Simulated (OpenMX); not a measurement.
# A series of single points on I

System: I (Fmmm, 1 atom in the cell).
Method: Kohn-Sham DFT of a periodic cell, PBE, OpenMX 2013 PBE set, no spin polarisation (OpenMX 3.8.5).

The 7 runs differ only in the geometry, by an even scaling of the cell at fixed fractional positions. The structure derives from a Materials Project entry.

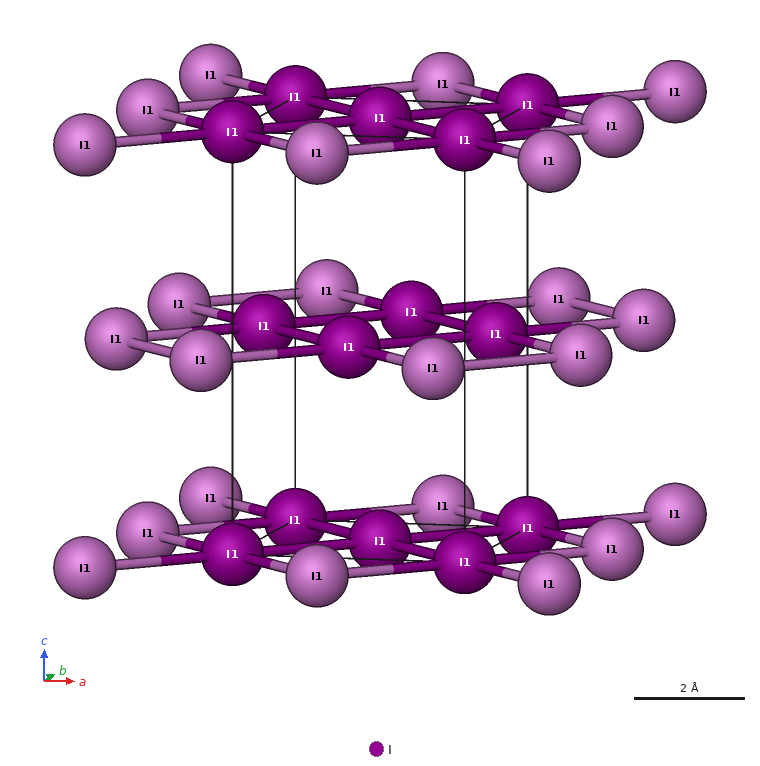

Figure 1. The structure of run 4 (ball-and-stick view of the cell 4 times as large as that of the calculation, set on its symmetry axes, seen slightly off an axis; neighbours outside the cell are drawn fainter; atoms are numbered from 1 in the order of the input).

**Input of run 4**
```
System.CurrrentDirectory             ./
System.Name                          I
DATA.PATH                            ./DFT_DATA13
level.of.stdout                      1
level.of.fileout                     0
Species.Number                       1
<Definition.of.Atomic.Species
  I   I7.0-s3p2d2f1          I_PBE13
Definition.of.Atomic.Species>

Atoms.Number                         1
Atoms.SpeciesAndCoordinates.Unit     FRAC
<Atoms.SpeciesAndCoordinates
    1  I     0.0000000000    0.0000000000    0.0000000000   3.500  3.500
Atoms.SpeciesAndCoordinates>

Atoms.UnitVectors.Unit               Ang
<Atoms.UnitVectors
     0.0000000000    2.3656004428    3.9098401324
     2.1922454667    0.0000000000    3.9098401324
     2.1922454667    2.3656004428    0.0000000000
Atoms.UnitVectors>

scf.XcType                           GGA-PBE
scf.SpinPolarization                 off
scf.ElectronicTemperature            580.226
scf.energycutoff                     300.0
scf.maxIter                          100
scf.EigenvalueSolver                 band
scf.Kgrid                            9 9 9
scf.Mixing.Type                      rmm-diisk
scf.Init.Mixing.Weight               0.05
scf.Min.Mixing.Weight                0.001
scf.Max.Mixing.Weight                0.3
scf.Mixing.History                   25
scf.Mixing.StartPulay                8
scf.criterion                        1.0e-8
scf.stress.tensor                    on
MD.Type                              nomd
```

Command:
```bash
openmx I.dat -nt 1 > I.std
```

Lattice vectors (Å) and fractional positions of run 4:
```
   0.000000    2.365600    3.909840
   2.192245    0.000000    3.909840
   2.192245    2.365600    0.000000
I   0.000000  0.000000  0.000000
```

Run 5 has the same physical settings and fractional positions; its lattice vectors (Å) are:
```
   0.000000    2.381267    3.935734
   2.206764    0.000000    3.935734
   2.206764    2.381267    0.000000
```

**Results, with one run withheld**

| run | volume per atom (Å³) | free energy per atom, from the lowest run given (meV) |
| --- | --- | --- |
| 1 | 38.120 | 21.71 |
| 2 | 38.931 | 11.52 |
| 3 | 39.742 | 4.57 |
| 4 | 40.553 | 0.59 |
| 5 | 41.364 | ? |
| 6 | 42.175 | 0.00 |
| 7 | 42.986 | 2.88 |

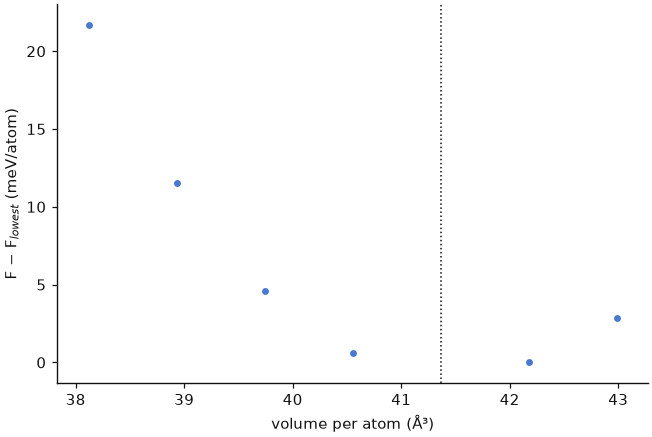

Figure 2. Free energy per atom of the runs given; the dotted line marks run 5.

What should run 5 give?

A cubic polynomial in V^(−2/3) (the Birch–Murnaghan form), fitted to the 6 runs given, misses them by at most 0.02 meV per atom. With x = V^(−2/3) − 0.08499 Å⁻², it reads F = 1.2889 + 2890.2 x + 9.7983e+05 x² + 6.7421e+06 x³ (meV per atom). At run 5 it gives −0.85 meV per atom, and the run itself gives −0.85. The fit has its minimum at 41.451 Å³ per atom, where V d²F/dV² gives 22.7 GPa. Cell shape and fractional positions are held, so this is the stiffness under even scaling; the relaxed bulk modulus wasn't computed and can be far lower in a crystal of layers, chains or molecules like this one.

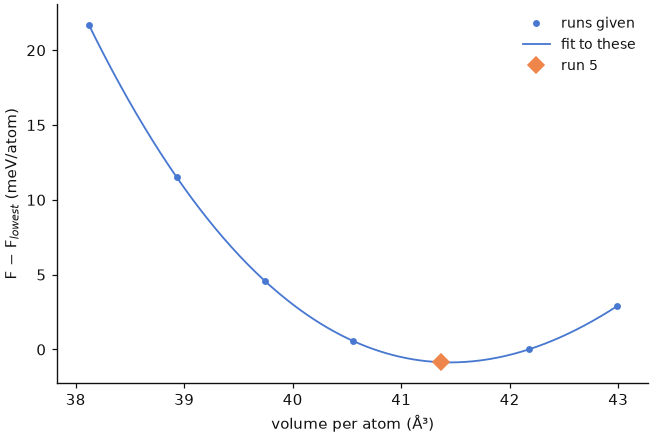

Figure 3. The fit and the withheld run.

**Some lines of the output (run 5)**
```
[...]
  Cell_Volume =    279.136255513798 (Bohr^3)
        Total energy (Hartree) at MD = 1
   kloop=0
   kloop=1
   kloop=364
```

Notes: The cell holds an odd number of electrons but the run has no spin polarisation. With a small basis of atomic orbitals these values can differ much from converged plane-wave results.

Time and hardware: 7 timed runs behind this (PBE single point) took 36 to 50 s of wall time each (median 44 s), on one thread of Intel Xeon 6975P-C (Granite Rapids). The hosts were shared with other jobs, which can slow a run.
